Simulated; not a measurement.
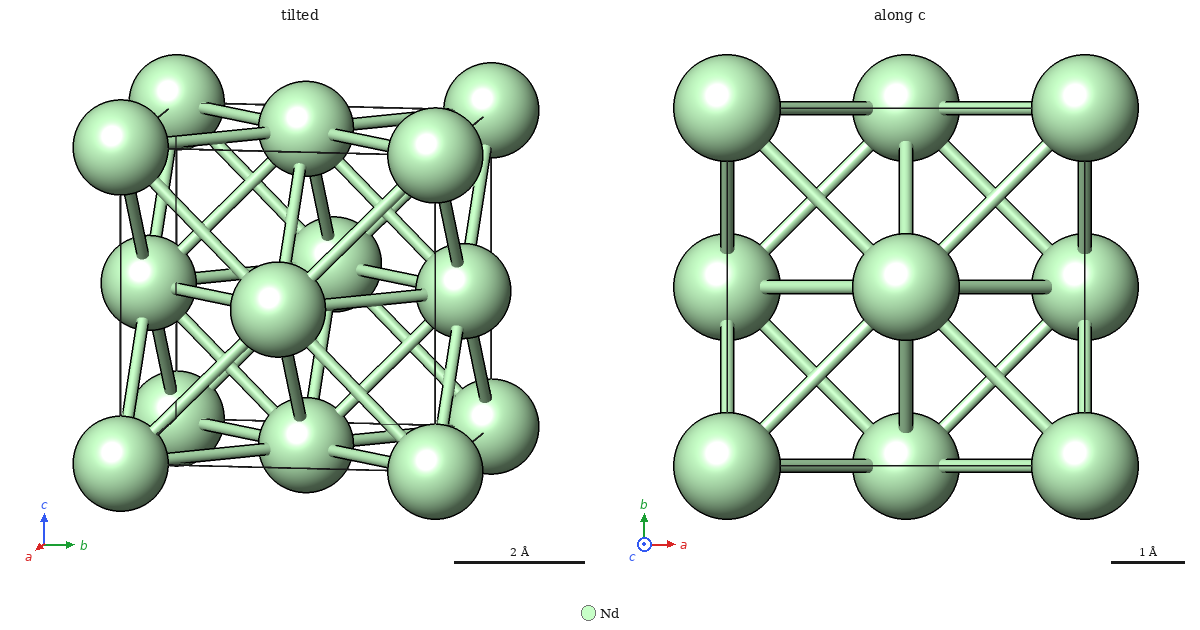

A ball-and-stick rendering, viewed slightly off an axis and along the c axis. The parallelepiped is the conventional unit cell. Cell: a = 4.917 Å, b = 4.917 Å, c = 4.917 Å, α = 90.00°, β = 90.00°, γ = 90.00°.

- The element is neodymium.
- The structure has Fm-3m (No. 225) symmetry and a face-centred cubic lattice.
- The arrangement is known as face-centred cubic (Cu type).
- The cell holds four atoms.
- The neighbours of Nd are twelve Nd in a cuboctahedral arrangement at about 3.5 Å.
- The bonds build a three-dimensional framework.

It goes back to a structure as deposited in the Crystallography Open Database. Earlier steps of the study may have refined or changed the cell and positions. It went into a calculation with the program.

At this level of theory the cell isn't at rest (compressed, at 4 GPa), so its distances can differ from those at equilibrium, the more so the softer the solid.

Timing: the run behind this (3 atoms in its input) took 2.9 min on 2 threads of Arm Neoverse V2, with a peak memory of 1.3 GiB. The host was shared, and the program was a development build.
